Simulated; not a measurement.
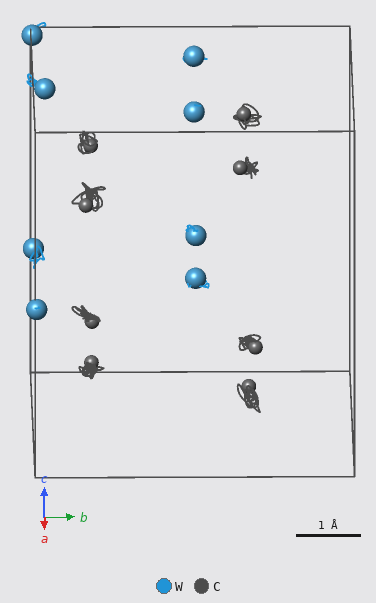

First-principles dynamics of a 16-atom cell of WC, 450 fs long. It starts from the last geometry of an earlier run, with fresh velocities. Lines trace each atom's path, in the colour of its element; spheres stand at the starting positions. Seen from a free direction in the simulation cell.

All numbers below come from an electronic-structure code, DFT PBE-D3(BJ), scalar-relativistic, plane waves, PAW. Run with plane-wave cutoff 420 eV; k-point mesh 2 × 2 × 2; Fermi-Dirac smearing 0.24 eV; Langevin thermostat (NVT); set temperature 2240 K, then to 300 K over 225 steps, then to 300 K over 75 steps; time step 1.5 fs; friction 0.02 per fs.

**Describe the motion.**

In the second half of the run the atoms are, in the root-mean-square, this far from where they began (common drift taken out): C 0.21 Å, W 0.13 Å. That is small against the typical shortest distance between atoms in the first frame, about 2.0 Å: the atoms vibrate about their sites and the arrangement holds.

Limits of the set-up: the k-point mesh may be coarse for a cell with partly filled bands.

PAW datasets: the set soft_1.

Run time: the PBE-D3(BJ) dynamics run behind this (16 atoms in its input) took 28 min (wall time) on one thread of Arm Neoverse V1, with a peak memory of 0.57 GiB. Command: `dft run input.yaml --threads 1 --pin off --max-ram 3072MiB --backend cpu --events-out ev --progress --plain --runs-dir out`. The host was shared, so the time is rough. The program was a development build.
